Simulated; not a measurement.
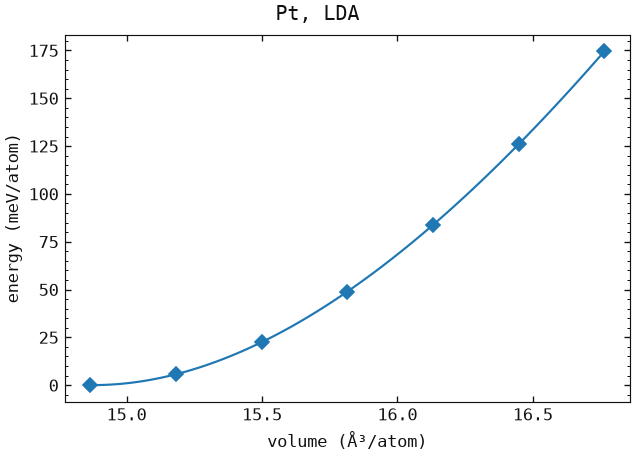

The picture above shows the energy against volume for Pt, space group P6_3/mmc (No. 194).

Starting cell:
```xyz
2
Lattice="2.7607 0.0000 0.0000 -1.3803 2.3908 0.0000 0.0000 0.0000 4.7921" Properties=species:S:1:pos:R:3 pbc="T T T"
Pt    0.0000    1.5939    1.1980
Pt    1.3803    0.7969    3.5941
```

How it was computed, with an electronic-structure code: all-electron LAPW DFT, no spin polarisation; energies at scaled volumes of the given cell, shape and fractions fixed, counted from the fit's minimum, third-order Birch-Murnaghan fit. Level: LDA.

k mesh 11×11×6; occupations Fermi–Dirac; smearing width 0.05 eV; potentials all electron LAPW, scalar relativistic; program settings basis error eV/atom 0.001.

From this curve and the settings, what does the calculation give for the pressure at the same points?

The pressure falls from 0.20 GPa at volume 14.87 Å³/atom to −26.05 GPa at 16.76 Å³/atom, and changes sign near 14.88 Å³/atom.

```
volume (Å³/atom)  pressure (GPa)
           14.87            0.20
           15.18           -5.81
           15.50          -11.05
           15.81          -15.62
           16.13          -19.60
           16.45          -23.06
           16.76          -26.05
```

Limits of the calculation: the fit and the printed pressures may not fully agree, or the minimum may lie near the end of the range; spin-orbit coupling left out, heavy elements; the atomic fractions, and in a volume scan the shape, are frozen while scaling, which makes layered, chain and framework solids too stiff.

Cost: a run of the LDA equation of state behind this (2 atoms in its input) took 4.6 min on one thread of Intel Xeon at 2.7 GHz. The host was shared with other jobs. The program was a development build.
